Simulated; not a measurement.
System: HgC2N2S2, space group C2/m, 7 atoms in the primitive cell, relaxed with r2SCAN+rVV10.

```xyz
7
Lattice="5.3652 -1.9730 0.0626 5.3652 1.9730 0.0626 -0.5105 0.0000 6.3146" Properties=species:S:1:pos:R:3 pbc="T T T"
Hg    0.0000    0.0000    0.0000
C     2.7270    0.0000    1.4391
C     7.4929    0.0000    5.0006
S     1.2208    0.0000    2.1060
S     8.9991    0.0000    4.3337
N     3.8116    0.0000    0.9979
N     6.4083    0.0000    5.4419
```

PBE, built-in PAW set, no spin polarisation, no spin-orbit coupling, 8×8×4 k mesh, 420 eV cutoff.

What will the band structure and density of states look like? The path is Γ–C|C2–Y2–Γ–M2–D|D2–A–Γ|L2–Γ–V2.

A semiconductor. The gap along this path is 2.27 eV and indirect, from the valence-band top at Y2 to the conduction-band bottom at Γ; the smallest direct gap is 2.39 eV, at Γ. The top valence level at Y2 is a single band, not degenerate (spin aside). The top valence band spans 0.8 eV and the lowest conduction band 1.0 eV. The direct gaps are 3.26 eV at Y2, 3.01 eV at M2 and 3.15 eV at V2.

Spin-orbit coupling is left out, which matters for Hg. LDA, GGA and most meta-GGA functionals understate gaps. The cell is at 3 GPa in this functional.

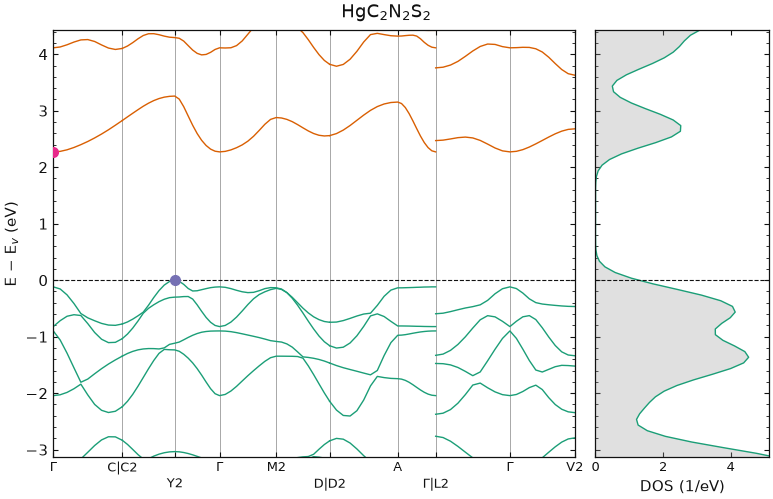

Band structure and density of states. Energies are counted from the top of the valence band. The DOS curve is built from the levels of the k mesh with Gaussians 0.55 eV wide, which also blur the band edges; ripples of that width can come from the mesh.

Timing: the PBE band structure behind this (7 atoms in its input) took 8.1 s (wall time) on 2 threads of AMD EPYC 7R13 (Zen 3), with a peak memory of 0.76 GiB. Launch command: `dft run input.yaml --threads 2 --pin off --max-ram 20275MiB --backend cpu --events-out ev --progress --plain --runs-dir out`. The host was shared, and the program was a development build.
